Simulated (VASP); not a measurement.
## Run report: FeSi, optical-spectrum calculation (part 2 of 4)

The same run, continued: FeSi (P1, 8 atoms in the cell); Kohn-Sham DFT of a periodic cell, LDA, VASP PAW LDA potentials, recommended, spin-polarised (VASP 6.6.1); cutoff 520 eV, 5×5×5 k-mesh, Gaussian smearing of 0.02 eV, collinear spins. The structure derives from an entry of the Crystallography Open Database. It belongs to a series of runs on one base structure; here: atom 8 moved 0.45 A.

Geometry of the input (Å; fractional positions):
```
4.4670  0.0000  0.0000
0.0000  4.4670  0.0000
0.0000  0.0000  4.4670
Fe 0.1422  0.1417  0.1397
Fe 0.3742  0.8737  0.6397
Fe 0.6422  0.3737  0.8717
Fe 0.8742  0.6417  0.3717
Si 0.8527  0.8522  0.8502
Si 0.6637  0.1632  0.3502
Si 0.3527  0.6632  0.1612
Si 0.0983  0.2903  0.6159
```

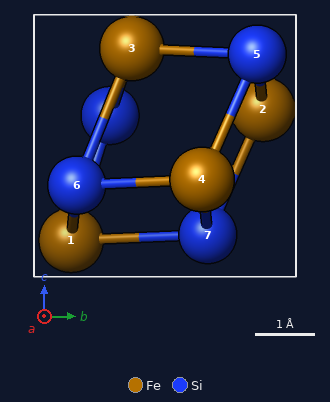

Fig. 1: The structure (ball-and-stick view of the cell of the calculation, along the a axis; atoms are numbered from 1 in the order of the input).

**Parts of OUTCAR, continued**
```
 k-point     1 :       0.0000    0.0000    0.0000
  band No.  band energies     occupation
      1      -3.7724      1.00000
      2       1.0272      1.00000
      3       1.6210      1.00000
      4       2.1597      1.00000
      5       4.1850      1.00000
      6       4.5015      1.00000
      7       4.7415      1.00000
      8       5.8489      1.00000
      9       5.8794      1.00000
     10       6.1826      1.00000
     11       6.4429      1.00000
     12       6.6330      1.00000
     13       6.8303      1.00000
     14       6.8938      1.00000
     15       7.1092      1.00000
     16       7.1821      1.00000
     17       7.2599      1.00000
     18       7.6925      1.00000
     19       8.0091      1.00000
     20       9.0912      1.00000
     21       9.1661      1.00000
     22       9.3232      1.00000
     23       9.4517      1.00000
     24       9.5556      0.86952
     25       9.9506      0.00000
     26      10.0426      0.00000
     27      10.1232      0.00000
     28      11.9636      0.00000
     29      12.4324      0.00000
     30      12.5429      0.00000
     31      12.9795      0.00000
     32      13.2278      0.00000
     33      13.3835      0.00000
     34      13.7535      0.00000
     35      14.0802      0.00000
     36      15.1541      0.00000

 k-point     2 :       0.2000    0.0000    0.0000
  band No.  band energies     occupation
      1      -3.4947      1.00000
      2       0.2810      1.00000
      3       1.5430      1.00000
      4       2.5860      1.00000
      5       3.8360      1.00000
      6       4.7127      1.00000
      7       4.9759      1.00000
      8       5.3124      1.00000
      9       5.7241      1.00000
     10       6.2657      1.00000
     11       6.6995      1.00000
     12       6.8159      1.00000
     13       6.9270      1.00000
     14       7.0066      1.00000
     15       7.1629      1.00000
     16       7.2467      1.00000
     17       7.3181      1.00000
     18       7.7473      1.00000
     19       8.0615      1.00000
     20       8.9427      1.00000
     21       9.0132      1.00000
     22       9.3253      1.00000
     23       9.3889      1.00000
     24       9.5486      0.94698
     25       9.7134      0.00000
     26       9.9865      0.00000
     27      10.5783      0.00000
     28      11.6723      0.00000
     29      11.8800      0.00000
     30      12.2148      0.00000
     31      12.6483      0.00000
     32      13.3935      0.00000
     33      13.7804      0.00000
     34      14.1131      0.00000
     35      14.4067      0.00000
     36      15.2488      0.00000

 k-point     3 :       0.0000    0.2000    0.0000
  band No.  band energies     occupation
      1      -3.4952      1.00000
      2       0.2220      1.00000
      3       1.7276      1.00000
      4       2.5663      1.00000
      5       3.8349      1.00000
      6       4.5341      1.00000
      7       4.9379      1.00000
      8       5.3630      1.00000
      9       5.7147      1.00000
     10       6.2865      1.00000
     11       6.6132      1.00000
     12       6.8864      1.00000
     13       6.9554      1.00000
     14       7.0722      1.00000
     15       7.1616      1.00000
     16       7.1843      1.00000
     17       7.2974      1.00000
     18       7.7032      1.00000
     19       8.0770      1.00000
     20       8.8523      1.00000
     21       9.0440      1.00000
     22       9.3524      1.00000
     23       9.4493      1.00000
     24       9.5175      0.99993
     25       9.7793      0.00000
     26       9.8828      0.00000
     27      10.6538      0.00000
     28      11.6582      0.00000
     29      11.9957      0.00000
     30      12.2832      0.00000
     31      12.4598      0.00000
     32      13.5340      0.00000
     33      13.8440      0.00000
     34      14.0226      0.00000
     35      14.4243      0.00000
     36      15.3973      0.00000

 k-point     4 :       0.0000    0.0000    0.2000
  band No.  band energies     occupation
      1      -3.4892      1.00000
      2       0.1009      1.00000
      3       2.0181      1.00000
      4       2.4599      1.00000
      5       3.9810      1.00000
      6       4.3380      1.00000
      7       5.1305      1.00000
      8       5.3045      1.00000
      9       5.6147      1.00000
     10       6.2551      1.00000
     11       6.5393      1.00000
     12       6.7863      1.00000
     13       6.9915      1.00000
     14       7.0761      1.00000
     15       7.1275      1.00000
     16       7.2224      1.00000
     17       7.3822      1.00000
     18       7.6823      1.00000
     19       8.0905      1.00000
     20       8.7776      1.00000
     21       9.0561      1.00000
     22       9.3339      1.00000
     23       9.4644      1.00000
     24       9.5752      0.39724
     25       9.8046      0.00000
     26       9.8991      0.00000
     27      10.5513      0.00000
     28      11.6165      0.00000
     29      11.9537      0.00000
     30      12.2901      0.00000
     31      12.4468      0.00000
     32      13.3942      0.00000
     33      13.7896      0.00000
     34      14.1298      0.00000
     35      14.5247      0.00000
     36      15.7129      0.00000

 k-point     5 :       0.4000    0.0000    0.0000
  band No.  band energies     occupation
      1      -2.7422      1.00000
      2      -1.1269      1.00000
      3       1.9290      1.00000
      4       2.8015      1.00000
      5       3.7713      1.00000
      6       4.4023      1.00000
      7       4.7177      1.00000
      8       5.3585      1.00000
      9       5.9586      1.00000
     10       6.2721      1.00000
     11       6.7595      1.00000
     12       6.8801      1.00000
     13       6.9664      1.00000
     14       7.1153      1.00000
     15       7.1838      1.00000
     16       7.3103      1.00000
     17       7.6061      1.00000
     18       7.8416      1.00000
     19       8.0297      1.00000
     20       8.4200      1.00000
     21       9.0336      1.00000
     22       9.2225      1.00000
     23       9.3608      1.00000
     24       9.4932      1.00000
     25       9.6180      0.00050
     26       9.7593      0.00000
     27      10.9813      0.00000
     28      11.2981      0.00000
     29      11.5013      0.00000
     30      11.7328      0.00000
     31      13.5088      0.00000
     32      13.8364      0.00000
     33      14.1790      0.00000
     34      14.5889      0.00000
     35      14.8502      0.00000
     36      15.2873      0.00000

 [... the levels of 18 k-points are left out ...]

 k-point    24 :       0.4000   -0.2000    0.0000
  band No.  band energies     occupation
      1      -2.4950      1.00000
      2      -0.8644      1.00000
      3       1.2005      1.00000
      4       2.2971      1.00000
      5       3.8396      1.00000
      6       4.4302      1.00000
      7       4.9542      1.00000
      8       5.4275      1.00000
      9       5.9540      1.00000
     10       6.1255      1.00000
     11       6.7050      1.00000
     12       6.8487      1.00000
     13       7.0231      1.00000
     14       7.1820      1.00000
     15       7.3326      1.00000
     16       7.4406      1.00000
     17       7.6085      1.00000
     18       7.9686      1.00000
     19       8.1250      1.00000
     20       8.3989      1.00000
     21       8.8952      1.00000
     22       9.0511      1.00000
     23       9.2498      1.00000
     24       9.4169      1.00000
     25       9.5819      0.23141
     26       9.7766      0.00000
     27      11.0839      0.00000
     28      11.4572      0.00000
     29      11.7656      0.00000
     30      12.3108      0.00000
     31      12.7927      0.00000
     32      13.2857      0.00000
     33      13.5917      0.00000
     34      13.9536      0.00000
     35      14.3082      0.00000
     36      16.0880      0.00000

 [... further k-points ...]

 spin component 2

 k-point     1 :       0.0000    0.0000    0.0000
  band No.  band energies     occupation
      1      -3.7730      1.00000
      2       1.0266      1.00000
      3       1.6220      1.00000
      4       2.1611      1.00000
      5       4.1883      1.00000
      6       4.5053      1.00000
      7       4.7466      1.00000
      8       5.8550      1.00000
      9       5.8931      1.00000
     10       6.1924      1.00000
     11       6.4505      1.00000
     12       6.6468      1.00000
     13       6.8439      1.00000
     14       6.9046      1.00000
     15       7.1322      1.00000
     16       7.1966      1.00000
     17       7.2698      1.00000
     18       7.7130      1.00000
     19       8.0294      1.00000
     20       9.1050      1.00000
     21       9.1792      1.00000
     22       9.3389      1.00000
     23       9.4740      1.00000
     24       9.5988      0.02675
     25       9.9707      0.00000
     26      10.0726      0.00000
     27      10.1497      0.00000
     28      11.9796      0.00000
     29      12.4395      0.00000
     30      12.5520      0.00000
     31      12.9940      0.00000
     32      13.2387      0.00000
     33      13.3895      0.00000
     34      13.7706      0.00000
     35      14.0928      0.00000
     36      15.1575      0.00000

 k-point     2 :       0.2000    0.0000    0.0000
  band No.  band energies     occupation
      1      -3.4954      1.00000
      2       0.2804      1.00000
      3       1.5439      1.00000
      4       2.5878      1.00000
      5       3.8392      1.00000
      6       4.7167      1.00000
      7       4.9811      1.00000
      8       5.3192      1.00000
      9       5.7324      1.00000
     10       6.2760      1.00000
     11       6.7145      1.00000
     12       6.8271      1.00000
     13       6.9388      1.00000
     14       7.0215      1.00000
     15       7.1815      1.00000
     16       7.2637      1.00000
     17       7.3321      1.00000
     18       7.7657      1.00000
     19       8.0785      1.00000
     20       8.9601      1.00000
     21       9.0294      1.00000
     22       9.3393      1.00000
     23       9.4102      1.00000
     24       9.5892      0.10446
     25       9.7389      0.00000
     26      10.0093      0.00000
     27      10.6009      0.00000
     28      11.6886      0.00000
     29      11.8938      0.00000
     30      12.2296      0.00000
     31      12.6616      0.00000
     32      13.4030      0.00000
     33      13.7907      0.00000
     34      14.1221      0.00000
     35      14.4131      0.00000
     36      15.2553      0.00000

 k-point     3 :       0.0000    0.2000    0.0000
  band No.  band energies     occupation
      1      -3.4959      1.00000
      2       0.2216      1.00000
      3       1.7281      1.00000
      4       2.5682      1.00000
      5       3.8379      1.00000
      6       4.5384      1.00000
      7       4.9432      1.00000
      8       5.3703      1.00000
      9       5.7234      1.00000
     10       6.2943      1.00000
     11       6.6239      1.00000
     12       6.9045      1.00000
     13       6.9667      1.00000
     14       7.0866      1.00000
     15       7.1772      1.00000
     16       7.2043      1.00000
     17       7.3104      1.00000
     18       7.7203      1.00000
     19       8.0952      1.00000
     20       8.8697      1.00000
     21       9.0613      1.00000
     22       9.3795      1.00000
     23       9.4692      1.00000
     24       9.5473      0.95628
     25       9.8036      0.00000
     26       9.9079      0.00000
     27      10.6733      0.00000
     28      11.6753      0.00000
     29      12.0096      0.00000
     30      12.2974      0.00000
     31      12.4728      0.00000
     32      13.5433      0.00000
     33      13.8526      0.00000
     34      14.0337      0.00000
     35      14.4310      0.00000
     36      15.4044      0.00000

 k-point     4 :       0.0000    0.0000    0.2000
  band No.  band energies     occupation
      1      -3.4898      1.00000
      2       0.1003      1.00000
      3       2.0189      1.00000
      4       2.4621      1.00000
      5       3.9851      1.00000
      6       4.3422      1.00000
      7       5.1363      1.00000
      8       5.3107      1.00000
      9       5.6225      1.00000
     10       6.2633      1.00000
     11       6.5494      1.00000
     12       6.7981      1.00000
     13       7.0030      1.00000
     14       7.0950      1.00000
     15       7.1460      1.00000
     16       7.2381      1.00000
     17       7.3966      1.00000
     18       7.7000      1.00000
     19       8.1080      1.00000
     20       8.7937      1.00000
     21       9.0717      1.00000
     22       9.3562      1.00000
     23       9.4840      1.00000
     24       9.6134      0.00153
     25       9.8309      0.00000
     26       9.9221      0.00000
     27      10.5723      0.00000
     28      11.6340      0.00000
     29      11.9666      0.00000
     30      12.3064      0.00000
     31      12.4622      0.00000
     32      13.4056      0.00000
     33      13.7962      0.00000
     34      14.1390      0.00000
     35      14.5313      0.00000
     36      15.7188      0.00000

 k-point     5 :       0.4000    0.0000    0.0000
  band No.  band energies     occupation
      1      -2.7429      1.00000
      2      -1.1276      1.00000
      3       1.9305      1.00000
      4       2.8041      1.00000
      5       3.7741      1.00000
      6       4.4068      1.00000
      7       4.7210      1.00000
      8       5.3620      1.00000
      9       5.9665      1.00000
     10       6.2817      1.00000
     11       6.7717      1.00000
     12       6.8904      1.00000
     13       6.9843      1.00000
     14       7.1322      1.00000
     15       7.2053      1.00000
     16       7.3283      1.00000
     17       7.6199      1.00000
     18       7.8575      1.00000
     19       8.0454      1.00000
     20       8.4385      1.00000
     21       9.0496      1.00000
     22       9.2473      1.00000
     23       9.3760      1.00000
     24       9.5247      0.99953
     25       9.6482      0.00000
     26       9.7841      0.00000
     27      11.0008      0.00000
     28      11.3151      0.00000
     29      11.5190      0.00000
     30      11.7501      0.00000
     31      13.5187      0.00000
     32      13.8422      0.00000
     33      14.1878      0.00000
     34      14.5965      0.00000
     35      14.8568      0.00000
     36      15.2933      0.00000

 [... the levels of 18 k-points are left out ...]

 k-point    24 :       0.4000   -0.2000    0.0000
  band No.  band energies     occupation
      1      -2.4958      1.00000
      2      -0.8649      1.00000
      3       1.2011      1.00000
      4       2.2984      1.00000
      5       3.8427      1.00000
      6       4.4347      1.00000
      7       4.9591      1.00000
      8       5.4327      1.00000
      9       5.9626      1.00000
     10       6.1358      1.00000
     11       6.7158      1.00000
     12       6.8648      1.00000
     13       7.0384      1.00000
     14       7.1981      1.00000
     15       7.3497      1.00000
     16       7.4535      1.00000
     17       7.6280      1.00000
     18       7.9858      1.00000
     19       8.1415      1.00000
     20       8.4176      1.00000
     21       8.9111      1.00000
     22       9.0803      1.00000
     23       9.2667      1.00000
     24       9.4398      1.00000
     25       9.6159      0.00084
     26       9.8006      0.00000
     27      11.1055      0.00000
     28      11.4737      0.00000
     29      11.7782      0.00000
     30      12.3248      0.00000
     31      12.8029      0.00000
     32      13.2928      0.00000
     33      13.6040      0.00000
     34      13.9628      0.00000
     35      14.3148      0.00000
     36      16.0914      0.00000

 [... further k-points ...]

 [bands above 36 left out]

------------------------ aborting loop because EDIFF is reached ----------------------------------------

  FORCE on cell =-STRESS in cart. coord.  units (eV):
  Direction    XX          YY          ZZ          XY          YZ          ZX
  --------------------------------------------------------------------------------------
  -------------------------------------------------------------------------------------
  Total       -5.2052045     -5.3204004     -6.0870855     -0.0971699     -0.1176527      0.7886631
  in kB      -93.5622205    -95.6328372   -109.4138067     -1.7466048     -2.1147773     14.1760168
  external PRESSURE =     -99.5362882 kB  Pullay stress =       0.0000000 kB

 VOLUME and BASIS-vectors are now :
 -----------------------------------------------------------------------------
  energy-cutoff  :      520.00
  volume of cell :       89.13
      direct lattice vectors                 reciprocal lattice vectors
     4.467000000  0.000000000  0.000000000     0.223863891  0.000000000  0.000000000
     0.000000000  4.467000000  0.000000000     0.000000000  0.223863891  0.000000000
     0.000000000  0.000000000  4.467000000     0.000000000  0.000000000  0.223863891

 POSITION                                       TOTAL-FORCE (eV/Angst)
 -----------------------------------------------------------------------------------
      0.63506      0.63314      0.62385         0.079143     -0.091732     -0.816536
      1.67140      3.90298      2.85735         0.042624     -0.421542     -0.133568
      2.86856      1.66948      3.89370        -0.448164     -0.434312     -0.347261
      3.90490      2.86664      1.66020        -0.446013      0.621656     -0.405914
      3.80886      3.80694      3.79766        -0.554411     -1.023416     -0.024385
      2.96460      0.72918      1.56416        -0.963263      0.170545     -0.990543
      1.57536      2.96268      0.71989        -0.385093      0.096138      0.247689
      0.43926      1.29695      2.75120         2.675177      1.082662      2.470518
 -----------------------------------------------------------------------------------
    total drift:                               -0.000273     -0.000056      0.000368

  FREE ENERGIE OF THE ION-ELECTRON SYSTEM (eV)
  ---------------------------------------------------
  free  energy   TOTEN  =       -65.4085227307 eV

  energy  without entropy=      -65.4073377186  energy(sigma->0) =      -65.40793022

 electrical conductivity sigma (Mega S m-1) (frequency dependency in vasprun.xml)
  --------------------------------------------------------------------------------------
       0.001      -0.000      -0.001
      -0.000       0.002      -0.001
      -0.001      -0.001       0.002
```

Run time: the VASP run behind this (8 atoms in its input) took 23 min of wall time on one MPI rank of Intel Xeon Platinum 8559C (Emerald Rapids). Command: `mpirun -np 1 vasp_std > vasp.out`. The host was shared with other jobs, which can slow a run.
